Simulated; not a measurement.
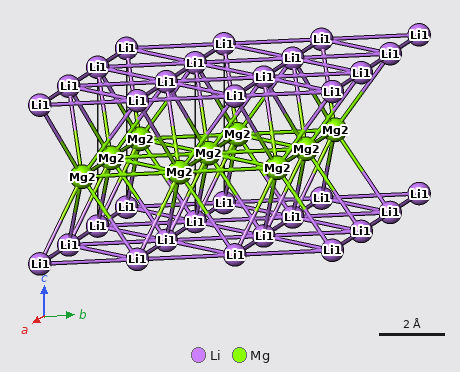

The starting point is a symmetric starting cell of LiMg. A ball-and-stick model of the cell of the calculation, repeated 3 × 3 × 1 with one cell outlined, seen slightly off an axis.

These are results of an electronic-structure code, DFT PBEsol, scalar-relativistic, plane waves, PAW, not measurements. Set-up: plane-wave cutoff 420 eV; k-point mesh 15 × 15 × 8; occupations gaussian; smearing width 0.1 eV; no spin polarisation.

Now this is done to it. The cell is strained by +2.0 % along c and +0.5 % across it (volume +3.1 %), the atoms keeping their fractional coordinates. No relaxation follows. The starting cell wasn't computed here and needn't be at equilibrium, so the pressure needn't be due to the change alone.

> Predict the response.

The pressure is −0.7 GPa (not all of it need come from the change, since the unchanged cell can be under pressure at this level too). The principal stresses (compression positive) are −1.1 GPa along c and −0.5 GPa across it. All forces vanish by symmetry. Among the bonded contacts that change: Li–Mg 3.088 → 3.135 Å, Li–Li 3.108 → 3.125 Å, Mg–Mg 3.108 → 3.125 Å. The space group stays P-6m2 (No. 187).

Drawn alike, the variant:

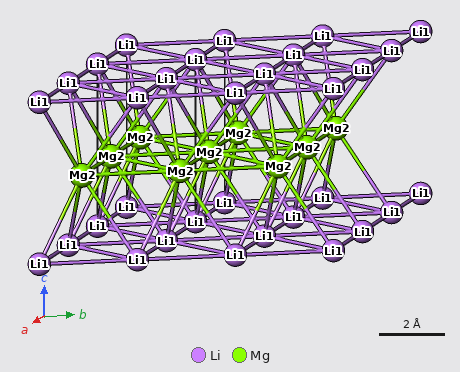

The PBEsol single point behind this (2 atoms in its input) took 10 s of wall time on one thread (processor not recorded). Launch command: `dft run input.yaml --threads 1 --pin off --max-ram 1331MiB --backend cpu --events-out ev --progress --plain --runs-dir out`. The program was a development build.
